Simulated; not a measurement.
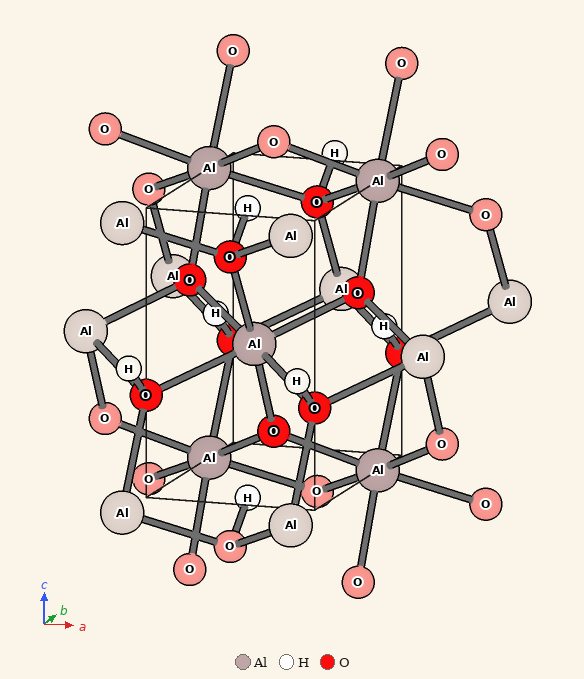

Drawn in the ball-and-stick manner and seen slightly off an axis. One conventional unit cell is framed, with atoms on its boundary repeated. Atoms of adjacent cells appear where they bond to atoms in the box, in fainter colours.

Cell dimensions are a = 2.83 Å, b = 4.22 Å, c = 4.71 Å, α = 90.00°, β = 90.00°, γ = 90.00°.

Bonding distances used: Al–O up to 2.40 Å, H–O up to 1.27 Å (cut-off distances).

What is the formula unit?

AlHO₂. The cell holds 2 Al, 2 H, 4 O, counting shared atoms by their share.

Which atoms are bonded to Al?

Six O in a distorted octahedral arrangement at about 1.9 to 2.0 Å.

Give the coordination environment of H.

Each H has one O at about 1.0 Å.

What kind of network do the bonds form?

The bonds build a three-dimensional framework.

Source of the structure: a structure as deposited in the Crystallography Open Database. Earlier steps of the study may have refined or changed the cell and positions. It went into a calculation with the program.

Run time: the PBE+D3(BJ) single point behind this (8 atoms in its input) took 2.7 s of wall time on 2 threads of Intel Xeon Platinum 8259CL (Skylake/Cascade Lake), with a peak memory of 0.42 GiB. The host was shared, so the time is rough. The program was a development build.
